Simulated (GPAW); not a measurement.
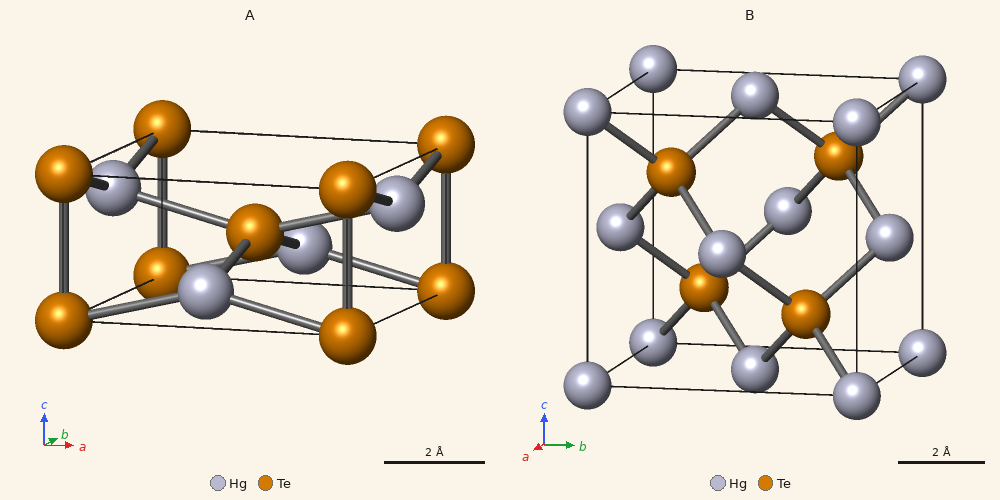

Two structures of HgTe, each relaxed (cell and atoms) at zero pressure; conventional cells in solid outline, small ones repeated, each panel with its own scale. Alike in all runs: GPAW 26.7.0; functional PBEsol; potentials PAW data sets generated in the run's folder for this functional; cutoff 600 eV; occupations fermi-dirac, width 0.05 eV; no spin polarisation; no spin-orbit coupling.

Name the structure in each panel.

Answer. A: 4 atoms a cell on a body-centred tetragonal lattice, I-4m2; B: zinc blende type, F-43m.

Rank them by energy, lowest first.

Answer. B, then A (+118 meV/atom), static energies at zero smearing.

Could pressure favour another of these structures?

Answer. A is denser (26.8 against 34.4 Å³/atom), so pressure favours it. Setting PΔV equal to ΔE at fixed volumes gives a first estimate of 2.5 GPa for the crossing; compression of both forms, other phases and heat would move it.

Collect the results in a table.

Answer.
| panel | space group | E − E(lowest) (meV/atom) | volume (Å³/atom) |
| --- | --- | --- | --- |
| B | F-43m | 0 | 34.4 |
| A | I-4m2 | 118 | 26.8 |

The starts are database entries or structure types tried for this composition, and the most stable form need not be among them.

Caveat: the grids may change between steps; spin-orbit coupling is left out, which matters for Hg, if less for volumes and forces than for levels.

Of two timed runs behind this (PBEsol cell relaxation; inputs of 2 atoms), the shorter needed 48 s of wall time and the longer 5.8 min, on one thread of Arm Neoverse V2 or Intel Xeon Platinum 8375C (Ice Lake). The hosts were shared, so the times are rough.
